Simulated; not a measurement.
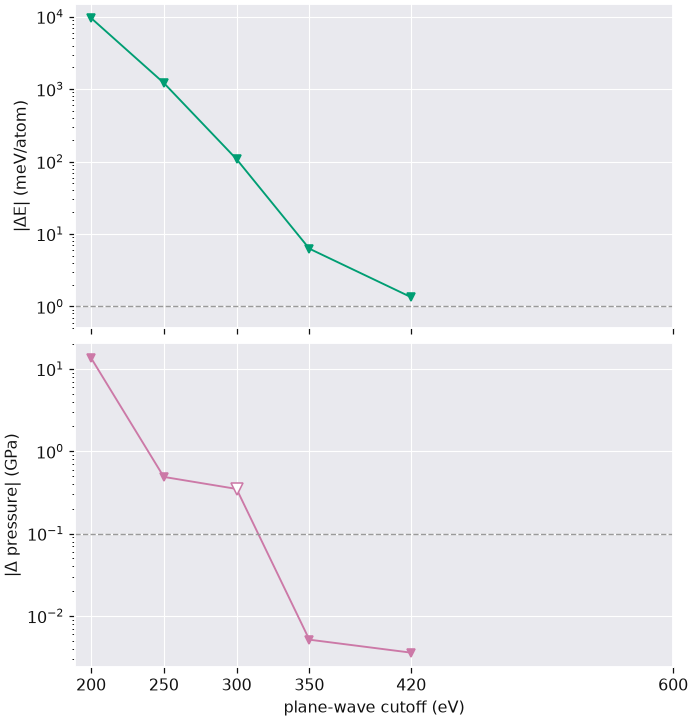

Convergence test: the plane-wave cutoff (density cutoff scaled with it) is varied and all else is held.
System: Au (P-1, 2 atoms in the cell).
Method: DFT PBE, scalar-relativistic, plane waves, PAW; 12×12×6 k-mesh, Gaussian smearing of 0.1 eV.
ΔE is the free energy less its value at the largest setting, 600 eV.
Dashed lines or grey bands mark the tolerance: 1 meV/atom and 0.1 GPa.
On logarithmic panels, open markers lie below the reference value and filled ones above.
The pressure holds the program's Pulay correction for the finite basis; without it, low cutoffs would be much further off.
The atoms sit off their equilibrium sites.

What is enough for the free energy to 1 meV/atom?

The free energy at the last setting but one, 420 eV, is still more than 1 meV/atom from the largest setting's value, so the scan doesn't show it converged. It is off by 9600 meV/atom at 200 eV, 110 meV/atom at 300 eV and 1.3 meV/atom at 420 eV (always above it). The smaller bases give higher energies, which fall towards the limit as the basis grows.

And the pressure, to 0.1 GPa?

The pressure is within 0.1 GPa of the largest setting's value from 350 eV on. It is off by 14 GPa at 200 eV, 0.49 GPa at 250 eV and 0.35 GPa at 300 eV (on both sides of it).

Cost: 6 timed runs behind this (PBE single point; inputs of 2 atoms) took 2.6 to 6.2 s of wall time each (median 3.4 s), on 2 threads (processor not recorded). The program was a development build.
